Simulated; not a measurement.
Single-point calculation, with input and output: WS

The run: single-point calculation of WS (slab, 4 atoms in the cell). Method and program: DFT, PBEsol, plane waves, PAW, no spin polarisation.

The structure derives from a Materials Project entry. Figures and captions count atoms from 1; the log counts them from 0 in places.

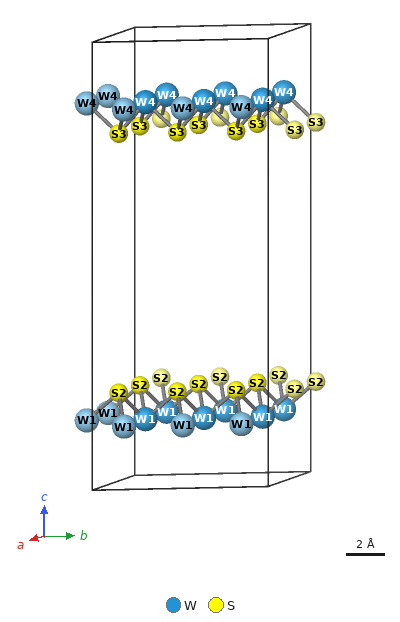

Fig. 1: The structure as given in the input (ball-and-stick view of the 2 × 3 repeat of the cell, with the vacuum cut short, seen slightly off an axis; neighbours outside the cell are drawn fainter; atoms are numbered from 1 in the order of the input). An atom can appear more than once, as a periodic image. Near neighbours in the periodic cell (some may lie outside the picture): W has 3 S at 2.37 to 2.40 Å; S has 3 W at 2.37 to 2.40 Å.

## Summary

```csv
quantity,value
outcome,converged
electrons treated,40
free energy,−22280.9140 eV
Fermi energy,−0.435 eV
gap on the k-point mesh,0.25 eV
largest force (length of the vector),0.756 eV/Å
hardware,"2 threads of Arm Neoverse N1, 24 GiB of memory available, shared host"
wall time,11 s (CPU time 22 s)
peak memory,0.47 GiB
```

Settings noted for this run: scf.mixing.algorithm set to anderson; scf.mixing.beta set to 0.1; scf.mixing.ndim set to 4; kpoints.mp_grid.grid set to [11, 11, 1] (from [9, 9, 1]); basis.ecutwfc removed. Spin–orbit coupling is left out, which matters for W.

## Input
```yaml
crystal:
  lattice:
    - [3.1457762248, 0.0, 0.0]
    - [-1.5728881124, 2.7243221253, 0.0]
    - [0.0, 0.0, 33.9534210846]
  atoms:
    - { symbol: W, position: [0.3333333333, 0.6666666667, 0.2503429619] }
    - { symbol: S, position: [0.6666666667, 0.3333333333, 0.2964914916] }
    - { symbol: S, position: [0.6666666667, 0.3333333333, 0.7046202913] }
    - { symbol: W, position: [0.3333333333, 0.6666666667, 0.7495337824] }
kpoints:
  mp_grid: { grid: [11, 11, 1] }
hamiltonian:
  xc: pbesol
scf:
  occupations: { method: gaussian, width: 0.05 }
  mixing: { algorithm: anderson, beta: 0.1, ndim: 4 }
output:
  forces: true
  eigenvalues: true
efield:
  axis: 3
  dipole_correction: true
  ramp_width: 0.04
```

Launched with:
```bash
dft run input.yaml --threads 2 --pin off --max-ram 5120MiB --backend cpu --events-out ev --progress --plain --runs-dir out
```

## What the program printed
```
Engine: dft, aarch64-unknown-linux-gnu
Pseudopotentials: kind: paw
Pseudopotential: W, paw, valence charge 14, recommended cutoff 420 eV (normal), W.paw
Pseudopotential: S, paw, valence charge 6, recommended cutoff 420 eV (normal), S.paw
Functional definition: PBEsol
  exchange = pbesol_x
  correlation = pbesol_c
Crystal: 4 atoms, lattice volume = 290.984 Å³
Basis set: ecut = 420 eV, 5633 PW (Γ), exchange–correlation on 48×48×480 points (8 copies of the dense FFT grid, shifted against one another)
Bands: 24, of which v1, the nominal top of the filled ones, is band 20 counted from 1 (19 counted from 0)
Symmetry: 6 space group operations
Space group: P3m1 (ITA 156), of the structure as read, at distance tolerance 6.6e-5 Å
k-points: 16 of 121 (time reversal used)
Non-local potential: W, projectors of the file, l = 0: 3, l = 1: 2, l = 2: 2, l = 3: 1
Non-local potential: S, projectors of the file, l = 0: 2, l = 1: 2, l = 2: 2
PAW form: soft (Blöchl's): semilocal exchange-correlation on the pseudo side does not see the compensation charge
PAW frozen core: W, regenerated for the run's functional, and the local potential with it (the file was generated under x = pbe(κ = 0.804, μ = 0.2195149727645171), c = pbe(β = 0.06672455060314922))
PAW frozen core: S, regenerated for the run's functional, and the local potential with it (the file was generated under x = pbe(κ = 0.804, μ = 0.2195149727645171), c = pbe(β = 0.06672455060314922))
PAW one-centre angular grid: W, 590 points (default); XC on 64 Gauss nodes
PAW one-centre angular grid: S, 110 points (default); XC on 64 Gauss nodes
Initial density: superposition of atomic densities (neutral atoms: chi_scale 0, normalization atom), corrected by the library's trained network
Initial wavefunctions: pseudopotential atomic-orbital guess
Functional: x = pbesol(κ = 0.804, μ = 0.12345679012345678), c = pbesol(β = 0.046)
SCF iter   1: F=—  HF=-22280.920099 eV  |F-HF|=—  |Δ(HF+E_count)|=         —  Δρ=5.06e-3  dr2=6.31e-2  ethr=1.77e-3  p=-0.002 e·Å  D=-1.03e-3 V/Å  ΔV_dip=0.03 eV  dr2_dipole=5.59e-4  V_vac-E_F(+/−)=5.26/5.23 eV  ⟨swp⟩=7.2  Hψ=1969  notcnv=0
efield: sawtooth ramp at fractional position 0.9799 (placed from the atoms, in the widest stretch of the axis that holds none; the zero of the levels goes with the place), width 0.0400; the density the first Hamiltonian is built on has a dipole p = -0.002 e·Å; the dipole correction subtracts the counter field D = -1.03e-3 V/Å, which shifts the + side's vacuum level by +0.03 eV against the − side's; the planar-averaged density in the ramp window peaks in size at 5.1e-5 e/Å³
preconditioner: auto → Resta (q_TF=auto, 1.960 Å⁻¹)  ε∞=3.9  [insulator: Δε(μ)=0.299 eV  Ē_g=6.232 eV  σ=0.050 eV  W_gap=1.00  n_scr=20 (ndim 4)  ℏωp=10.7 eV  f_vac=0.660  D(μ)=0.00/eV (n_scr^D=0)  ε∞_Penn≈3.9  vacuum switching on, ρ_ref=2.8e-3 e/Å³]
SCF iter   2: F=—  HF=-22280.916538 eV  |F-HF|=—  |Δ(HF+E_count)|=   3.56e-3  Δρ=4.54e-3  dr2=4.49e-2  ethr=1.58e-4  p=-0.000 e·Å  D=-2.92e-4 V/Å  ΔV_dip=0.01 eV  dr2_dipole=2.79e-4  V_vac-E_F(+/−)=5.22/5.21 eV  ⟨swp⟩=1.6  Hψ=529  notcnv=0  κ⁻¹=1.0e0(r=1)
SCF iter   3: F=—  HF=-22280.913214 eV  |F-HF|=—  |Δ(HF+E_count)|=   3.32e-3  Δρ=2.48e-3  dr2=1.38e-2  ethr=1.12e-4  p=0.003 e·Å  D=2.14e-3 V/Å  ΔV_dip=-0.07 eV  dr2_dipole=3.83e-5  V_vac-E_F(+/−)=5.02/5.09 eV  ⟨swp⟩=2.0  Hψ=574  notcnv=0  κ⁻¹=1.1e-4(r=2)
SCF iter   4: F=—  HF=-22280.913015 eV  |F-HF|=—  |Δ(HF+E_count)|=   1.99e-4  Δρ=2.09e-3  dr2=8.52e-3  ethr=3.45e-5  p=0.002 e·Å  D=1.50e-3 V/Å  ΔV_dip=-0.05 eV  dr2_dipole=4.55e-6  V_vac-E_F(+/−)=5.00/5.05 eV  ⟨swp⟩=1.9  Hψ=420  notcnv=0  κ⁻¹=1.6e-4(r=3)
SCF iter   5: F=—  HF=-22280.913888 eV  |F-HF|=—  |Δ(HF+E_count)|=   8.74e-4  Δρ=5.16e-4  dr2=1.56e-3  ethr=2.13e-5  p=0.004 e·Å  D=2.29e-3 V/Å  ΔV_dip=-0.08 eV  dr2_dipole=5.19e-6  V_vac-E_F(+/−)=4.82/4.90 eV  ⟨swp⟩=2.6  Hψ=651  notcnv=0  κ⁻¹=7.3e-5(r=3)
SCF iter   6: F=—  HF=-22280.913837 eV  |F-HF|=—  |Δ(HF+E_count)|=   5.16e-5  Δρ=2.85e-4  dr2=5.00e-4  ethr=3.89e-6  p=0.003 e·Å  D=2.03e-3 V/Å  ΔV_dip=-0.07 eV  dr2_dipole=1.31e-6  V_vac-E_F(+/−)=4.77/4.84 eV  ⟨swp⟩=1.4  Hψ=413  notcnv=0  κ⁻¹=1.8e-2(r=3)
SCF iter   7: F=—  HF=-22280.913835 eV  |F-HF|=—  |Δ(HF+E_count)|=   1.74e-6  Δρ=1.77e-4  dr2=1.53e-4  ethr=1.25e-6  p=0.003 e·Å  D=1.91e-3 V/Å  ΔV_dip=-0.06 eV  dr2_dipole=7.63e-6  V_vac-E_F(+/−)=4.74/4.80 eV  ⟨swp⟩=2.2  Hψ=552  notcnv=0  κ⁻¹=4.7e-4(r=3)
SCF iter   8: F=—  HF=-22280.913891 eV  |F-HF|=—  |Δ(HF+E_count)|=   5.61e-5  Δρ=1.44e-4  dr2=6.97e-5  ethr=3.82e-7  p=0.003 e·Å  D=2.16e-3 V/Å  ΔV_dip=-0.07 eV  dr2_dipole=1.86e-10  V_vac-E_F(+/−)=4.72/4.79 eV  ⟨swp⟩=2.4  Hψ=533  notcnv=0  κ⁻¹=2.0e-3(r=3)
SCF iter   9: F=—  HF=-22280.913848 eV  |F-HF|=—  |Δ(HF+E_count)|=   4.33e-5  Δρ=1.45e-4  dr2=5.42e-5  ethr=1.74e-7  p=0.004 e·Å  D=2.19e-3 V/Å  ΔV_dip=-0.07 eV  dr2_dipole=3.19e-8  V_vac-E_F(+/−)=4.71/4.79 eV  ⟨swp⟩=1.0  Hψ=384  notcnv=0  κ⁻¹=4.3e-3(r=3)
SCF iter  10: F=—  HF=-22280.913875 eV  |F-HF|=—  |Δ(HF+E_count)|=   2.77e-5  Δρ=1.39e-4  dr2=3.32e-5  ethr=1.35e-7  p=0.004 e·Å  D=2.24e-3 V/Å  ΔV_dip=-0.08 eV  dr2_dipole=1.29e-7  V_vac-E_F(+/−)=4.70/4.78 eV  ⟨swp⟩=1.5  Hψ=418  notcnv=0  κ⁻¹=1.2e-3(r=3)
SCF iter  11: F=—  HF=-22280.913904 eV  |F-HF|=—  |Δ(HF+E_count)|=   2.91e-5  Δρ=1.06e-4  dr2=2.25e-5  ethr=8.31e-8  p=0.004 e·Å  D=2.25e-3 V/Å  ΔV_dip=-0.08 eV  dr2_dipole=1.81e-7  V_vac-E_F(+/−)=4.70/4.78 eV  ⟨swp⟩=1.2  Hψ=394  notcnv=0  κ⁻¹=1.2e-3(r=3)
SCF iter  12: F=—  HF=-22280.913949 eV  |F-HF|=—  |Δ(HF+E_count)|=   4.41e-5  Δρ=3.35e-5  dr2=6.61e-6  ethr=5.62e-8  p=0.004 e·Å  D=2.29e-3 V/Å  ΔV_dip=-0.08 eV  dr2_dipole=6.06e-7  V_vac-E_F(+/−)=4.70/4.77 eV  ⟨swp⟩=2.2  Hψ=476  notcnv=0  κ⁻¹=8.2e-3(r=3)
SCF iter  13: F=—  HF=-22280.913950 eV  |F-HF|=—  |Δ(HF+E_count)|=   1.10e-6  Δρ=2.54e-5  dr2=3.77e-6  ethr=1.65e-8  p=0.004 e·Å  D=2.27e-3 V/Å  ΔV_dip=-0.08 eV  dr2_dipole=3.53e-7  V_vac-E_F(+/−)=4.69/4.77 eV  ⟨swp⟩=1.3  Hψ=394  notcnv=0  κ⁻¹=6.5e-3(r=3)
SCF iter  14: F=—  HF=-22280.913951 eV  |F-HF|=—  |Δ(HF+E_count)|=   1.61e-6  Δρ=1.83e-5  dr2=8.86e-7  ethr=9.43e-9  p=0.004 e·Å  D=2.21e-3 V/Å  ΔV_dip=-0.08 eV  dr2_dipole=5.66e-9  V_vac-E_F(+/−)=4.69/4.77 eV  ⟨swp⟩=2.0  Hψ=531  notcnv=0  κ⁻¹=1.2e-3(r=3)
SCF iter  15: F=—  HF=-22280.913951 eV  |F-HF|=—  |Δ(HF+E_count)|=   2.38e-7  Δρ=1.74e-5  dr2=6.73e-7  ethr=2.21e-9  p=0.004 e·Å  D=2.22e-3 V/Å  ΔV_dip=-0.08 eV  dr2_dipole=4.82e-10  V_vac-E_F(+/−)=4.69/4.77 eV  ⟨swp⟩=1.4  Hψ=401  notcnv=0  κ⁻¹=4.7e-3(r=3)
SCF iter  16: F=—  HF=-22280.913952 eV  |F-HF|=—  |Δ(HF+E_count)|=   3.34e-7  Δρ=1.66e-5  dr2=4.92e-7  ethr=1.68e-9  p=0.004 e·Å  D=2.22e-3 V/Å  ΔV_dip=-0.08 eV  dr2_dipole=7.33e-10  V_vac-E_F(+/−)=4.69/4.77 eV  ⟨swp⟩=1.7  Hψ=411  notcnv=0  κ⁻¹=2.0e-4(r=3)
SCF iter  17: F=—  HF=-22280.913953 eV  |F-HF|=—  |Δ(HF+E_count)|=   6.83e-7  Δρ=4.82e-6  dr2=1.65e-7  ethr=1.23e-9  p=0.004 e·Å  D=2.21e-3 V/Å  ΔV_dip=-0.08 eV  dr2_dipole=1.16e-8  V_vac-E_F(+/−)=4.69/4.77 eV  ⟨swp⟩=2.4  Hψ=653  notcnv=0  κ⁻¹=4.7e-3(r=3)
SCF iter  18: F=-22280.913953 eV  HF=-22280.913953 eV  |F-HF|=3.98e-8  |Δ(HF+E_count)|=   5.16e-8  Δρ=2.45e-6  dr2=2.03e-8  ethr=2.50e-10  p=0.004 e·Å  D=2.22e-3 V/Å  ΔV_dip=-0.08 eV  dr2_dipole=5.69e-10  V_vac-E_F(+/−)=4.69/4.77 eV  ⟨swp⟩=5.9  Hψ=1709  notcnv=0
SCF 1 converged in 18 iterations: F = -22280.913953 eV  dr2 = 2.03e-8
  greatest PAW one-centre occupation: 1.000 electrons in one spin orbital (limit 2), on the W atom at site 0 (counted from 0), in its partial waves of l = 0
```

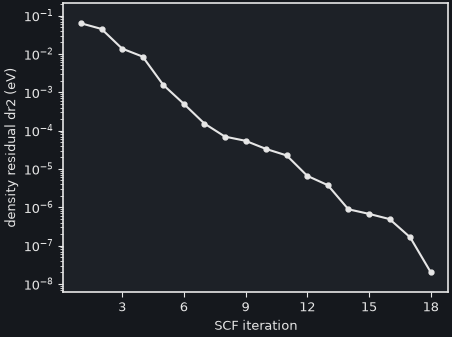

Fig. 2: Convergence of the self-consistent field: density residual dr2 against the SCF iteration. The residual falls at every step.

```
SCF converged after 18 iterations
Stability not checked: this state was not tested for a lower state beside it, because the mixer in use, unlike msr1, does not test its closes by its own steps (another_mixer; see scf.mixing.algorithm and scf.lower_state_search)
Free energy (F): -22280.913953 eV
Harris-Foulkes:  -22280.913953 eV  (|F-HF|=3.98e-8)
Internal energy: -22280.913947 eV  (E = F + TS)
E sigma→0 (E₀):  -22280.913950 eV
Entropy (-TS):   -0.000006 eV (-0.001 meV/atom)
Fermi energy:    -0.435234 eV
Dipole field:    D = 0.002194 V/Å  (p = 0.003528 e·Å, saw-weighted, corrected)
Work function:   Φ+ = 4.6929 eV   Φ− = 4.7674 eV
Levels:          The Fermi level and band energies are counted from a zero that moves with the ramp; work functions are not
--- Per-component energies (eV) ---
  E_band       = -890.006762
  E_kinetic    = 1102.456282
  E_local      = -18304.023403  (includes V_loc(G=0)·N_el)
  E_nonlocal   = 64.667955
  E_hartree    = 8576.945574
  E_xc         = -715.555154
  E_vxc        = -642.641478  (∫ρ·V_xc dr)
  E_paw        = -18040.290994  (= ΣΔE_a)
  E_vpaw       = -264.360789  (= ΣTr[D̂ρ^β])
  E_aug_tail   = -0.000127  (compensation charges beyond the density's cutoff)
  E_efield     = 0.000004  (sawtooth field / dipole correction)
  E_vefield    = -0.000544  (∫n·V_field dr)
  E_ewald      = 5034.318434
  E_core_change = 0.567483  (= ΣΔE_core)
  E_smearing   = -0.000006  (= −TS)
  E_closure    = 0.000000  (closes the sum)
  Σ components = -22280.913953   (vs F -22280.913953, Δ=0.00e0)
--- Forces (eV/Å), atoms counted from 1 ---
  atom   1  W      0.00000000    -0.00000000     0.75640015
  atom   2  S     -0.00000000     0.00000000    -0.75645388
  atom   3  S      0.00000000     0.00000000    -0.01350539
  atom   4  W     -0.00000000    -0.00000000     0.01363325
  max |Σ_I F_I| component: 7.41e-5 eV/Å
--- Band table (eV; the first three rows and the last of 16) ---
  k-point 0: bands = ["-74.6613", "-74.6535", "-38.9727", "-38.9645", "-38.6620", "-38.6620", "-38.6302", "-38.6302", "-15.0720", "-14.9626", "-6.7184", "-6.6335", "-3.1731", "-3.1731", "-2.9207", "-2.9207", "-1.2864", "-1.2511", "-1.0985", "-0.9840", "-0.1251", "-0.1251", "-0.0359", "-0.0359"]
  k-point 1: bands = ["-74.6598", "-74.6520", "-38.9684", "-38.9603", "-38.6900", "-38.6687", "-38.6577", "-38.6367", "-14.9672", "-14.8577", "-6.5282", "-6.4420", "-3.6491", "-3.4160", "-3.1568", "-2.9074", "-1.2651", "-1.2124", "-1.0846", "-0.9770", "-0.1270", "-0.0782", "-0.0387", "-0.0015"]
  k-point 2: bands = ["-74.6558", "-74.6480", "-38.9570", "-38.9491", "-38.7641", "-38.7307", "-38.6864", "-38.6543", "-14.6736", "-14.5629", "-6.0265", "-5.9334", "-4.5732", "-4.3705", "-3.1770", "-2.9401", "-1.5281", "-1.4493", "-1.1553", "-1.0635", "0.0393", "0.1196", "0.1314", "0.1601"]
  k-point 15: bands = ["-74.6404", "-74.6328", "-38.9363", "-38.9097", "-38.9038", "-38.8992", "-38.8661", "-38.8313", "-13.2739", "-13.1361", "-6.3861", "-6.2413", "-5.3786", "-5.2759", "-4.1069", "-4.0484", "-1.6218", "-1.5369", "-1.2310", "-1.1718", "1.1256", "1.1862", "1.5199", "1.6084"]
```

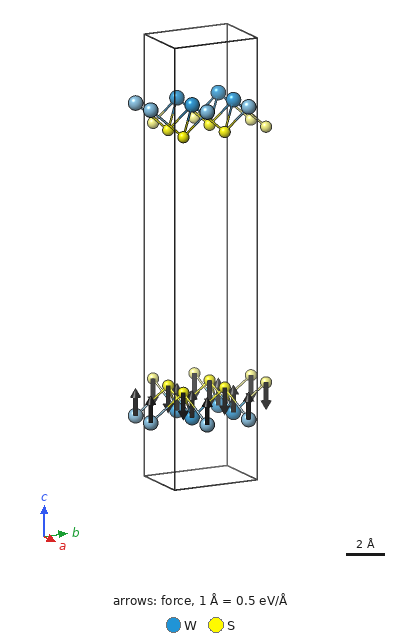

Fig. 3: Forces on the atoms as black arrows (ball-and-stick view of the 2 × 2 repeat of the cell, with the vacuum cut short, seen slightly off an axis; neighbours outside the cell are drawn fainter); the smallest are left out. The largest act on S2 (0.76 eV/Å); W1 (0.76 eV/Å). Atoms are counted from 1 in the order of the input and aren't labelled in the picture. The geometry is not a stationary point of this energy.
